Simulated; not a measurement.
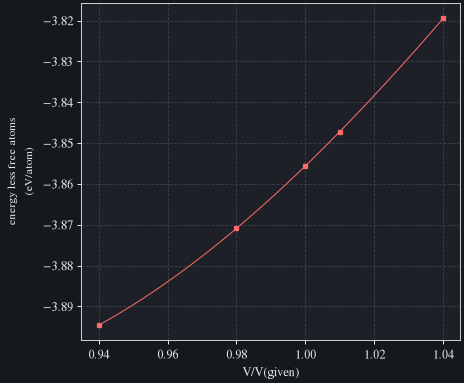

Plotted: energy less free atoms against V/V(given).

Computed with an electronic-structure code: periodic Kohn-Sham DFT of a crystal at fixed atoms, scaled to the stated factor times the given cell; pressure positive in compression, energy less spherical unpolarised free atoms. Level: LDA.

### For which of these solids was it computed?
A. CsCl, Fm-3m (No. 225), 43.2 Å³/atom
B. CuCl, F-43m (No. 216), 19.9 Å³/atom
C. GaP, F-43m (No. 216), 20.2 Å³/atom

B, CuCl: energy less free atoms from −3.8946 eV/atom to −3.8195 eV/atom. The others give: CsCl, energy less free atoms from −3.6131 eV/atom to −3.5648 eV/atom; GaP, energy less free atoms from −5.2177 eV/atom to −5.1917 eV/atom, V0 19.59 Å³/atom, B0 89.6 GPa.

For CsCl, limits of the calculation: no spin-orbit coupling on heavy atoms; the volumes run don't bracket the minimum of the energy, so any equilibrium value is extrapolated.

For CuCl, limits of the calculation: small gap, it may come from the mesh; the volumes run don't bracket the minimum of the energy, so any equilibrium value is extrapolated.

Run times: 15 timed runs behind this (inputs of 2 atoms) needed 6.3 to 41 s of wall time each (median 17 s), on one thread of Arm Neoverse V1 or Arm Neoverse V2. The hosts were shared with other jobs. The program was a development build.
